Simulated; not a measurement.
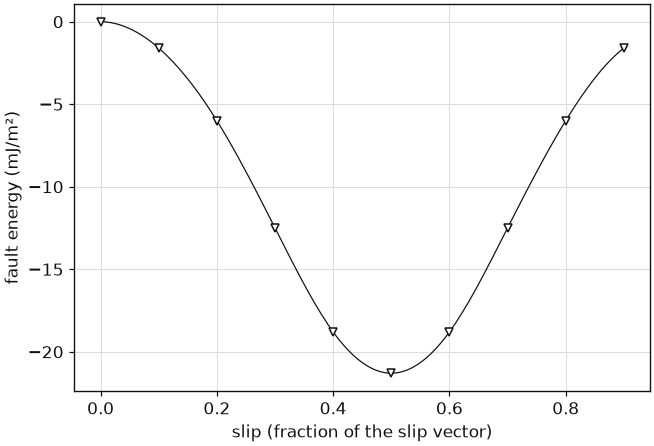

The plot gives the computed fault energy against slip for W₂N₃, space group P6_3/mmc (No. 194).

Starting cell:
```
CELL_PARAMETERS angstrom
-1.44233 -2.49819 0.00000
1.44233 -2.49819 0.00000
0.00000 0.00000 15.89440
ATOMIC_POSITIONS crystal
W 0.33333 0.33333 0.65871
W 0.66667 0.66667 0.34129
W 0.66667 0.66667 0.15871
W 0.33333 0.33333 0.84129
N 0.33333 0.33333 0.41118
N 0.66667 0.66667 0.58882
N 0.66667 0.66667 0.91118
N 0.33333 0.33333 0.08882
N 0.33333 0.33333 0.25000
N 0.66667 0.66667 0.75000
```

Method: rigid slide of a crystal across a plane by tilting cell vector c, one fault a cell, unrelaxed, by plane-wave density functional theory with PAW datasets, free energies less that of the undisturbed cell; scalar-relativistic. Level: PBEsol, no spin polarisation.

- wave cutoff: 420 eV
- k mesh: 15×15×3
- occupations: Gaussian
- smearing width: 0.15 eV
- k shift: (0, 0, 0) (mesh steps)
- start: relaxed
- height of the cut: 0 (fraction of cell vector c)
- slip vector: (1, 0) (multiples of cell vectors a and b)

The points at slip 0.6, 0.7, 0.8 and 0.9 follow from computed ones by symmetry.

From this curve and the settings, what does the calculation give for the shear traction at the same points?

The shear traction goes from 0.00 GPa at slip 0.0 to 0.10 GPa at 0.9, not monotonically, with a low of −0.24 GPa at 0.3 and a high of 0.24 GPa at 0.7.

```
slip (fraction of the slip vector)  shear traction (GPa)
                               0.0                  0.00
                               0.1                 -0.10
                               0.2                 -0.20
                               0.3                 -0.24
                               0.4                 -0.17
                               0.5                  0.00
                               0.6                  0.17
                               0.7                  0.24
                               0.8                  0.20
                               0.9                  0.10
```

Run times: 6 of the runs behind this (PBEsol single point; inputs of 10 atoms) needed 9.6 to 43 s of wall time each (median 41 s), on 2 threads of Intel Xeon at 2.8 GHz (Skylake/Cascade Lake). Launch command: `dft run input.yaml --threads 2 --pin off --max-ram 5120MiB --backend cpu --events-out ev --progress --plain --runs-dir out`. The hosts were shared, and the program was a development build.
